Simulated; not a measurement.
Single-point calculation of Rb2CoF6 (part 1 of 3)

Rb2CoF6 (Fm-3m, 9 atoms in the cell), computed with DFT LDA+U, scalar-relativistic, plane waves, PAW, Ueff = 2 eV on Co atom 3 d, spin-polarised.

The structure derives from an entry of the Crystallography Open Database. It belongs to a series of runs on one base structure; here: from atoms, default search. Figures and captions count atoms from 1; the log counts them from 0 in places.

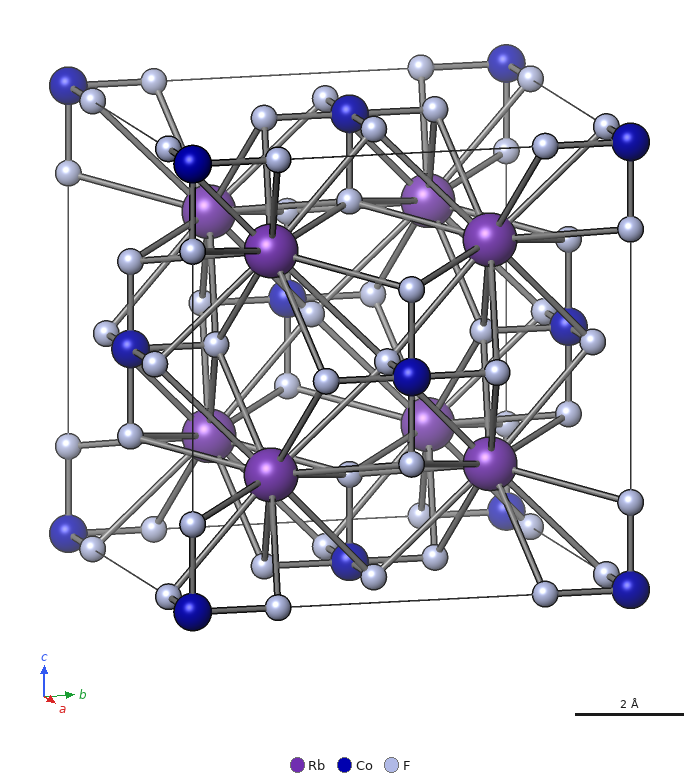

Figure 1. The structure as given in the input (ball-and-stick view of the cell 4 times as large as that of the calculation, set on its symmetry axes, seen slightly off an axis).

The input
```yaml
crystal:
  lattice:
    - [0.0, 4.22999968, 4.22999968]
    - [4.22999968, 0.0, 4.22999968]
    - [4.22999968, 4.22999968, 0.0]
  atoms:
    - { symbol: Rb, position: [0.25, 0.25, 0.25] }
    - { symbol: Rb, position: [0.75, 0.75, 0.75] }
    - { symbol: Co, position: [0.0, 0.0, 0.0], spin: 5.0 }
    - { symbol: F, position: [0.805, 0.195, 0.195] }
    - { symbol: F, position: [0.195, 0.805, 0.195] }
    - { symbol: F, position: [0.195, 0.805, 0.805] }
    - { symbol: F, position: [0.805, 0.195, 0.805] }
    - { symbol: F, position: [0.195, 0.195, 0.805] }
    - { symbol: F, position: [0.805, 0.805, 0.195] }
basis:
  ecutwfc: 420
  ecutrho_ratio: 4
kpoints:
  mp_grid: { grid: [4, 4, 4] }
hamiltonian:
  xc: lda
  hubbard: { sites: [{ site: 2, l: d, u_eff: 2.0 }] }
scf:
  occupations: { method: gaussian, width: 0.05 }
output:
  forces: true
  stress: true
  eigenvalues: true
  populations: true
  hubbard: { sites: [{ site: 2, l: d }] }
  write_density: true
  write_potential: true
  elf: true
  volumetric_format: npy
magnetization:
  spin_polarized: true
```

Launch command:
```bash
dft run input.yaml --threads 4 --pin off --max-ram 6144MiB --backend cpu --events-out ev --progress --plain --runs-dir out
```

The program's output
```
Warning: where an SCF of this run starts from atoms to list the orders of its open shells, Co (site 2, from 0) starts with 3.00 μB on its 3d shell, in the place of the 5.00 μB that the deck gives it: its open shells can hold no more by Hund's first rule. To start from spheres of the given moment, type scf.initial_density.shell_occupations: []
Rb: projections on atomic orbitals take those of the free atom [Ar 3d10] 4s2 4p6 5s1, of charge +0.00 (hamiltonian.pseudopotentials.projection_atoms); the dataset's partial waves leave at most 2.5e-6 of an orbital's norm unspanned inside its sphere
Co: projections on atomic orbitals take those of the free atom [Ne] 3s2 3p6 3d7 4s2, of charge +0.00 (hamiltonian.pseudopotentials.projection_atoms); the dataset's partial waves leave at most 1.4e-6 of an orbital's norm unspanned inside its sphere
F: projections on atomic orbitals take those of the free atom [He] 2s2 2p5, of charge +0.00 (hamiltonian.pseudopotentials.projection_atoms); the dataset's partial waves leave at most 1.6e-8 of an orbital's norm unspanned inside its sphere
Engine: dft, x86_64-unknown-linux-gnu
Pseudopotentials: kind: paw
Pseudopotential: Rb, paw, valence charge 9, recommended cutoff 420 eV (normal), Rb.paw
Pseudopotential: Co, paw, valence charge 17, recommended cutoff 420 eV (normal), Co.paw
Pseudopotential: F, paw, valence charge 7, recommended cutoff 420 eV (normal), F.paw
Functional definition: SPW92
  exchange = slater_x
  correlation = pw_c
Crystal: 9 atoms, lattice volume = 151.374 Å³
Basis set: ecut = 420 eV, 2891 PW (Γ)
Bands: 50, of which v1, the nominal top of the filled ones, is band 39 counted from 1 (38 counted from 0)
Symmetry: 48 space group operations
Space group: Fm-3m (ITA 225), of the structure as read, at distance tolerance 5.3e-5 Å
Magnetic group: BNS 225.116 (UNI 1618), of the structure as read, at distance tolerance 5.3e-5 Å
k-points: 8 of 64
Non-local potential: Rb, projectors of the file, l = 0: 3, l = 1: 2, l = 2: 2
Non-local potential: Co, projectors of the file, l = 0: 3, l = 1: 2, l = 2: 3, l = 3: 1
Non-local potential: F, projectors of the file, l = 0: 2, l = 1: 2, l = 2: 1
PAW form: soft (Blöchl's): semilocal exchange-correlation on the pseudo side does not see the compensation charge
PAW frozen core: Rb, regenerated for the run's functional, and the local potential with it (the file was generated under x = pbe(κ = 0.804, μ = 0.2195149727645171), c = pbe(β = 0.06672455060314922))
PAW frozen core: Co, regenerated for the run's functional, and the local potential with it (the file was generated under x = pbe(κ = 0.804, μ = 0.2195149727645171), c = pbe(β = 0.06672455060314922))
PAW frozen core: F, regenerated for the run's functional, and the local potential with it (the file was generated under x = pbe(κ = 0.804, μ = 0.2195149727645171), c = pbe(β = 0.06672455060314922))
PAW one-centre angular grid: Rb, 110 points (default); XC on 64 Gauss nodes
PAW one-centre angular grid: Co, 590 points (default); XC on 64 Gauss nodes
PAW one-centre angular grid: F, 110 points (default); XC on 64 Gauss nodes
Initial density: superposition of atomic densities (chi_scale 0.1, normalization cell, long waves kept (reshape's long-wave potential 0.00 eV rms))
Starting moments: Σ|m| = 5 μB on 1 of 9 sites
Initial wavefunctions: pseudopotential atomic-orbital guess
Functional: x = slater, c = lda
SCF iter   1: F=—  HF=-16177.389754 eV  |F-HF|=—  |Δ(HF+E_count)|=         —  Δρ=2.92e-1 (↑8.88e-2 ↓2.92e-1)  dr2=9.78e1  dr2_m=3.50e1  M=0.582 μB ∫|m|=1.164 μB  β_m=0.30  ethr=3.10e-3  ⟨swp⟩=8.7  Hψ=3699  notcnv=0  defer=2
preconditioner: auto → Kerker (q_TF=auto, 2.438 Å⁻¹)  [metal: Δε(μ)=0.003 eV  Ē_g=14.431 eV  σ=0.050 eV  W_gap=0.03  n_scr=26 (ndim 8)  ℏωp=24.3 eV  f_vac=0.138  D(μ)=22.29/eV (n_scr^D=338)]
spin=Collinear: Kerker preconditioning applied to the charge; magnetization (m = ρ↑ − ρ↓) channel mixes plain (no charge-response kernel on spin).
SCF iter   2: F=—  HF=-16168.466077 eV  |F-HF|=—  |Δ(HF+E_count)|=    8.92e0  Δρ=1.25e-1 (↑1.25e-1 ↓5.38e-2)  dr2=8.03e0  dr2_m=9.77e0  M=1.002 μB ∫|m|=1.599 μB  β_m=0.30  ethr=3.10e-3  ⟨swp⟩=3.9  Hψ=2122  notcnv=0  defer=60
SCF iter   3: F=—  HF=-16167.963621 eV  |F-HF|=—  |Δ(HF+E_count)|=   5.02e-1  Δρ=7.52e-2 (↑7.52e-2 ↓5.53e-2)  dr2=3.22e0  dr2_m=5.35e0  M=1.000 μB ∫|m|=1.495 μB  β_m=0.30  ethr=3.10e-3  ⟨swp⟩=3.0  Hψ=1729  notcnv=0  defer=66
SCF iter   4: F=—  HF=-16167.669796 eV  |F-HF|=—  |Δ(HF+E_count)|=   2.94e-1  Δρ=5.38e-2 (↑3.80e-2 ↓5.38e-2)  dr2=8.54e-1  dr2_m=2.84e0  M=1.000 μB ∫|m|=1.407 μB  β_m=0.30  ethr=3.10e-3  ⟨swp⟩=3.0  Hψ=1764  notcnv=0  defer=70
SCF iter   5: F=—  HF=-16167.796502 eV  |F-HF|=—  |Δ(HF+E_count)|=   1.27e-1  Δρ=5.46e-2 (↑5.46e-2 ↓1.79e-2)  dr2=2.07e0  dr2_m=1.68e0  M=1.000 μB ∫|m|=1.285 μB  β_m=0.30  ethr=1.11e-3  ⟨swp⟩=3.0  Hψ=1565  notcnv=0  defer=70
SCF iter   6: F=—  HF=-16167.629369 eV  |F-HF|=—  |Δ(HF+E_count)|=   1.67e-1  Δρ=2.87e-2 (↑2.87e-2 ↓2.61e-2)  dr2=1.65e-1  dr2_m=1.01e0  M=1.000 μB ∫|m|=1.238 μB  β_m=0.30  ethr=1.11e-3  ⟨swp⟩=2.5  Hψ=1494  notcnv=0  defer=70
Mixer restart at iter 6: flushing history
spin-set hold released at iteration 6 (site moments contracting): the magnetisation degrees of freedom join the quasi-Newton model from the next iteration; the mixer history was flushed
SCF iter   7: F=—  HF=-16167.717129 eV  |F-HF|=—  |Δ(HF+E_count)|=   8.78e-2  Δρ=2.26e-2 (↑2.00e-2 ↓2.26e-2)  dr2=9.53e-2  dr2_m=6.11e-1  M=1.000 μB ∫|m|=1.191 μB  β_m=0.65  ethr=2.15e-4  ⟨swp⟩=2.0  Hψ=929  notcnv=0  defer=70
SCF iter   8: F=—  HF=-16167.923965 eV  |F-HF|=—  |Δ(HF+E_count)|=   2.07e-1  Δρ=1.14e-2 (↑1.14e-2 ↓8.18e-3)  dr2=3.35e-1  dr2_m=4.74e-3  M=1.000 μB ∫|m|=1.058 μB  β_m=0.51  ethr=1.24e-4  ⟨swp⟩=3.0  Hψ=1492  notcnv=0  defer=70
SCF iter   9: F=—  HF=-16167.864473 eV  |F-HF|=—  |Δ(HF+E_count)|=   5.95e-2  Δρ=2.82e-3 (↑1.60e-3 ↓2.82e-3)  dr2=3.11e-2  dr2_m=2.85e-3  M=1.000 μB ∫|m|=1.050 μB  β_m=0.67  ethr=1.24e-4  ⟨swp⟩=3.0  Hψ=1591  notcnv=0  defer=70
SCF iter  10: F=—  HF=-16167.862768 eV  |F-HF|=—  |Δ(HF+E_count)|=   1.71e-3  Δρ=8.20e-4 (↑8.12e-4 ↓8.20e-4)  dr2=8.34e-3  dr2_m=1.76e-4  M=1.000 μB ∫|m|=1.043 μB  β_m=0.83  ethr=4.04e-5  ⟨swp⟩=1.5  Hψ=861  notcnv=0  defer=70
SCF iter  11: F=—  HF=-16167.863989 eV  |F-HF|=—  |Δ(HF+E_count)|=   1.22e-3  Δρ=9.16e-4 (↑7.49e-4 ↓9.16e-4)  dr2=5.26e-3  dr2_m=1.39e-5  M=1.000 μB ∫|m|=1.043 μB  β_m=0.92  ethr=1.08e-5  ⟨swp⟩=1.5  Hψ=1042  notcnv=0  defer=70
SCF iter  12: F=—  HF=-16167.864823 eV  |F-HF|=—  |Δ(HF+E_count)|=   8.34e-4  Δρ=6.29e-4 (↑5.37e-4 ↓6.29e-4)  dr2=1.69e-3  dr2_m=7.50e-6  M=1.000 μB ∫|m|=1.043 μB  β_m=0.92  ethr=6.83e-6  ⟨swp⟩=2.0  Hψ=1394  notcnv=0  defer=70
SCF iter  13: F=—  HF=-16167.865083 eV  |F-HF|=—  |Δ(HF+E_count)|=   2.60e-4  Δρ=4.95e-4 (↑4.64e-4 ↓4.95e-4)  dr2=1.07e-3  dr2_m=2.30e-6  M=1.000 μB ∫|m|=1.043 μB  β_m=0.96  ethr=2.19e-6  ⟨swp⟩=2.4  Hψ=1265  notcnv=0  defer=70
SCF iter  14: F=—  HF=-16167.865038 eV  |F-HF|=—  |Δ(HF+E_count)|=   4.50e-5  Δρ=5.16e-5 (↑2.82e-5 ↓5.16e-5)  dr2=1.78e-5  dr2_m=6.57e-7  M=1.000 μB ∫|m|=1.043 μB  β_m=0.98  ethr=1.39e-6  ⟨swp⟩=2.0  Hψ=804  notcnv=0  defer=70
SCF iter  15: F=—  HF=-16167.865042 eV  |F-HF|=—  |Δ(HF+E_count)|=   4.50e-6  Δρ=2.85e-5 (↑1.92e-5 ↓2.85e-5)  dr2=5.94e-6  dr2_m=4.65e-8  M=1.000 μB ∫|m|=1.043 μB  β_m=0.99  ethr=2.31e-8  ⟨swp⟩=2.6  Hψ=1181  notcnv=0  defer=70
SCF iter  16: F=—  HF=-16167.865042 eV  |F-HF|=—  |Δ(HF+E_count)|=   4.18e-7  Δρ=2.19e-5 (↑1.32e-5 ↓2.19e-5)  dr2=1.41e-6  dr2_m=2.88e-8  M=1.000 μB ∫|m|=1.043 μB  β_m=0.99  ethr=7.72e-9  ⟨swp⟩=2.4  Hψ=1013  notcnv=0  defer=70
SCF iter  17: F=-16167.865042 eV  HF=-16167.865042 eV  |F-HF|=8.37e-10  |Δ(HF+E_count)|=   1.91e-7  Δρ=6.94e-7 (↑6.94e-7 ↓6.72e-7)  dr2=1.72e-9  dr2_m=3.87e-10  M=1.000 μB ∫|m|=1.043 μB  ethr=1.30e-10  ⟨swp⟩=16.0  Hψ=6334  notcnv=0
SCF 1 converged in 17 iterations: F = -16167.865042 eV  dr2 = 1.72e-9
  greatest PAW one-centre occupation: 1.001 electrons in one spin orbital (limit 2), on the Co atom at site 2 (counted from 0), in its partial waves of l = 0
Symmetry: 12 space group operations
k-points: 13 of 64
Initial density: read from a saved state, or passed on in memory by an earlier SCF of this step, an earlier step, the calling program or the single point that the run made first
Starting moments: Σ|m| = 5 μB on 1 of 9 sites; this step starts from the density that it was given
SCF iter   1: F=—  HF=-16168.057700 eV  |F-HF|=—  |Δ(HF+E_count)|=         —  Δρ=3.08e-2 (↑1.39e-6 ↓3.08e-2)  dr2=3.33e-1  dr2_m=3.28e-1  M=1.000 μB ∫|m|=1.073 μB  ethr=1.30e-6  ⟨swp⟩=1.4  Hψ=9870  notcnv=0
preconditioner: auto → Resta (q_TF=auto, 2.438 Å⁻¹)  ε∞=3.3  [insulator: Δε(μ)=1.272 eV  Ē_g=16.404 eV  σ=0.050 eV  W_gap=1.00  n_scr=26 (ndim 8)  ℏωp=25.1 eV  f_vac=0.216  D(μ)=0.00/eV (n_scr^D=0)  ε∞_Penn≈3.3]
spin=Collinear: Resta preconditioning applied to the charge; magnetization (m = ρ↑ − ρ↓) channel mixes plain (no charge-response kernel on spin).
SCF iter   2: F=—  HF=-16168.069623 eV  |F-HF|=—  |Δ(HF+E_count)|=         —  Δρ=1.45e-3 (↑1.13e-3 ↓1.45e-3)  dr2=5.30e-3  dr2_m=6.64e-4  M=1.000 μB ∫|m|=1.077 μB  ethr=1.30e-6  ⟨swp⟩=1.0  Hψ=5673  notcnv=0
SCF iter   3: F=—  HF=-16168.068688 eV  |F-HF|=—  |Δ(HF+E_count)|=   9.35e-4  Δρ=1.23e-4 (↑1.23e-4 ↓8.00e-5)  dr2=3.47e-5  dr2_m=3.93e-6  M=1.000 μB ∫|m|=1.078 μB  ethr=1.30e-6  ⟨swp⟩=1.0  Hψ=3731  notcnv=0
SCF iter   4: F=—  HF=-16168.068683 eV  |F-HF|=—  |Δ(HF+E_count)|=   5.55e-6  Δρ=1.37e-5 (↑1.31e-5 ↓1.37e-5)  dr2=3.02e-7  dr2_m=1.39e-7  M=1.000 μB ∫|m|=1.078 μB  ethr=4.51e-8  ⟨swp⟩=1.0  Hψ=2704  notcnv=0
SCF iter   5: F=—  HF=-16168.068683 eV  |F-HF|=—  |Δ(HF+E_count)|=   1.89e-8  Δρ=3.10e-6 (↑3.10e-6 ↓1.60e-6)  dr2=3.49e-9  dr2_m=6.72e-9  M=1.000 μB ∫|m|=1.078 μB  ethr=1.30e-10  ⟨swp⟩=1.6  Hψ=3187  notcnv=0
SCF iter   6: F=-16168.068683 eV  HF=-16168.068683 eV  |F-HF|=5.82e-11  |Δ(HF+E_count)|=   1.38e-9  Δρ=3.48e-7 (↑2.68e-7 ↓3.48e-7)  dr2=8.34e-11  dr2_m=9.92e-11  M=1.000 μB ∫|m|=1.079 μB  ethr=4.54e-12  ⟨swp⟩=1.0  Hψ=3493  notcnv=0
SCF iter   7: F=-16168.068683 eV  HF=-16168.068683 eV  |F-HF|=5.46e-11  |Δ(HF+E_count)|=  1.82e-12  Δρ=3.48e-7 (↑2.69e-7 ↓3.48e-7)  dr2=8.36e-11  dr2_m=9.92e-11  M=1.000 μB ∫|m|=1.079 μB  ethr=1.00e-12  ⟨swp⟩=1.0  Hψ=3706  notcnv=0
SCF 2 converged in 7 iterations: F = -16168.068683 eV  dr2 = 8.36e-11
iter 1 solved again at ethr=8.38e-8 eV; its pass at ethr=3.10e-3 eV (dr2=6.45e-5 eV) is discarded
SCF iter   1: F=—  HF=-16168.068683 eV  |F-HF|=—  |Δ(HF+E_count)|=         —  Δρ=5.80e-7 (↑5.80e-7 ↓5.44e-7)  dr2=5.63e-10  dr2_m=8.99e-11  M=1.000 μB ∫|m|=1.079 μB  β_m=0.30  ethr=8.38e-8  ⟨swp⟩=3.4  Hψ=9706  notcnv=0
eigensolver tolerance schedule: the retry pair's looser diagonalisation over-reported the residual by 114719.22 of it (diagonalisation noise at an unbounded share of the residual, at the tolerance the schedule requests for it); recorded, not acted on — ethr = c·dr2/N_el stays at c = 1.0e-1
preconditioner: auto → Resta (q_TF=auto, 2.438 Å⁻¹)  ε∞=3.3  [insulator: Δε(μ)=0.703 eV  Ē_g=16.377 eV  σ=0.050 eV  W_gap=1.00  n_scr=26 (ndim 8)  ℏωp=25.1 eV  f_vac=0.216  D(μ)=0.00/eV (n_scr^D=0)  ε∞_Penn≈3.3]
spin=Collinear: Resta preconditioning applied to the charge; magnetization (m = ρ↑ − ρ↓) channel mixes plain (no charge-response kernel on spin).
SCF iter   2: F=-16168.068683 eV  HF=-16168.068683 eV  |F-HF|=2.40e-10  |Δ(HF+E_count)|=   3.98e-8  Δρ=4.38e-7 (↑1.81e-7 ↓4.38e-7)  dr2=3.23e-10  dr2_m=7.22e-11  M=1.000 μB ∫|m|=1.079 μB  ethr=1.00e-12  ⟨swp⟩=12.4  Hψ=9725  notcnv=0
SCF 3 converged in 2 iterations: F = -16168.068683 eV  dr2 = 3.23e-10
Symmetry: 4 space group operations
k-points: 24 of 64
Initial wavefunctions: those read from a saved state, or passed on in memory by an earlier step or the calling program
iter 1 solved again at ethr=1.00e-12 eV; its pass at ethr=1.30e-6 eV (dr2=3.23e-10 eV) is discarded
SCF iter   1: F=—  HF=-16168.068683 eV  |F-HF|=—  |Δ(HF+E_count)|=         —  Δρ=4.38e-7 (↑1.81e-7 ↓4.38e-7)  dr2=3.23e-10  dr2_m=7.22e-11  M=1.000 μB ∫|m|=1.079 μB  ethr=1.00e-12  ⟨swp⟩=1.0  Hψ=10323  notcnv=0
spin=Collinear: Resta preconditioning applied to the charge; magnetization (m = ρ↑ − ρ↓) channel mixes plain (no charge-response kernel on spin).
SCF iter   2: F=—  HF=-16168.068688 eV  |F-HF|=—  |Δ(HF+E_count)|=   5.25e-6  Δρ=1.27e-4 (↑7.76e-5 ↓1.27e-4)  dr2=1.94e-5  dr2_m=1.81e-6  M=1.000 μB ∫|m|=1.078 μB  ethr=1.30e-6  ⟨swp⟩=1.0  Hψ=6546  notcnv=0
SCF iter   3: F=—  HF=-16168.068683 eV  |F-HF|=—  |Δ(HF+E_count)|=   5.31e-6  Δρ=1.47e-5 (↑9.32e-6 ↓1.47e-5)  dr2=5.94e-7  dr2_m=2.62e-8  M=1.000 μB ∫|m|=1.078 μB  ethr=4.85e-8  ⟨swp⟩=1.0  Hψ=4992  notcnv=0
SCF iter   4: F=-16168.068683 eV  HF=-16168.068683 eV  |F-HF|=8.88e-10  |Δ(HF+E_count)|=   6.42e-8  Δρ=7.96e-7 (↑2.45e-7 ↓7.96e-7)  dr2=1.23e-9  dr2_m=1.64e-10  M=1.000 μB ∫|m|=1.079 μB  ethr=1.30e-10  ⟨swp⟩=1.0  Hψ=4992  notcnv=0
an SCF along what the orbitals of the run's state read of its open shells (or to have them read: on a GPU, or by another smearing), with 44 of the crystal's symmetry operations given up (24 k-points in place of 8), reached no lower state that the run goes on to. This is no proof of a minimum
Symmetry: 1 space group operations
k-points: 36 of 64 (time reversal used)
Starting moments: Σ|m| = 2 μB on 1 of 9 sites
```

Run time: the run behind this (9 atoms in its input) took 41 s on 4 threads of Intel Xeon 6975P-C (Granite Rapids). The host was shared with other jobs. The program was a development build.
